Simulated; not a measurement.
```
Al Cu
1.0
     0.00000   -2.77378    0.00000
     0.00000    0.00000   -7.59186
     8.82134    0.00000    0.00000
Al Cu
9 3
Direct
  0.00000 0.50000 0.23581
  0.00000 0.50000 0.55025
  0.00000 0.50000 0.86469
  0.50000 0.77736 0.07859
  0.50000 0.77736 0.39303
  0.50000 0.77736 0.70747
  0.50000 0.22264 0.07859
  0.50000 0.22264 0.39303
  0.50000 0.22264 0.70747
  0.00000 0.00000 0.86469
  0.00000 0.00000 0.23581
  0.00000 0.00000 0.55025
```

Space group Pmm2; a cell that goes back to a database of computed crystals (as listed there, or changed since), not necessarily the ambient phase; not relaxed (largest force 0.8 eV/Å); computed pressure about −4 GPa in this cell; computed without spin polarisation.

These are results of DFT r2SCAN, scalar-relativistic, plane waves, PAW, not measurements.

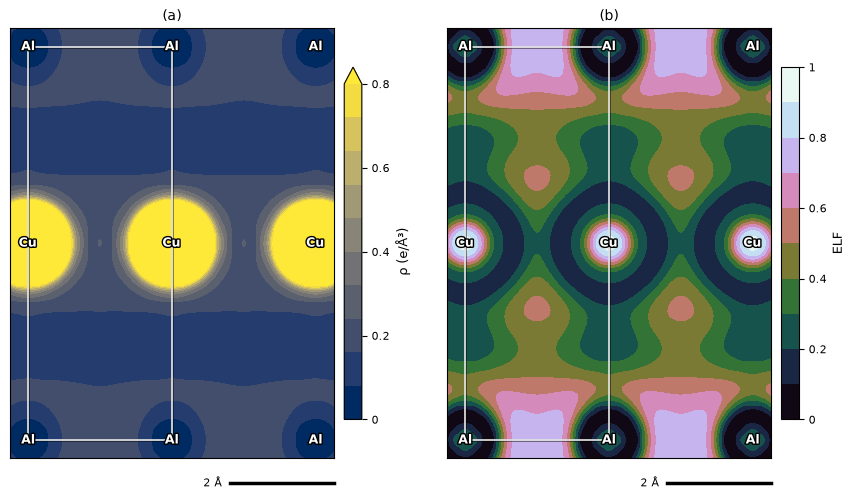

Al3Cu. (a) valence charge density (pseudo); (b) electron localisation function on the (001) plane of the conventional cell.

Core electrons are frozen (PAW), and the valence fields are smoothed inside the atomic spheres.

### Read the bonding off the picture.

Atoms in the plane: Al and Cu.
Al–Al (2.77 Å): ρ at the midpoint is about 0.23 e/Å³; the ELF peaks at about 0.75 between the atoms.
Cu–Cu (2.77 Å): ρ is about 0.24 e/Å³ halfway; the ELF is about 0.30 at the midpoint: no localised pair shows between them.
Between the atoms the lowest density in this plane is 0.1 e/Å³.
The features right at Cu lie inside the PAW spheres, where the map follows smoothed inner orbitals and isn't to be read closely.

### Does the calculation give a band gap?

It is metallic or semimetallic at this level of theory: no gap opens.

The r2SCAN single point behind this (12 atoms in its input) took 3.2 min (wall time) on 2 threads of virtual AMD Turin (Zen 5), with a peak memory of 1.7 GiB. The command was `dft run input.yaml --threads 2 --pin off --max-ram 5120MiB --backend cpu --events-out ev --progress --plain --runs-dir out`. The host was shared, and the program was a development build.
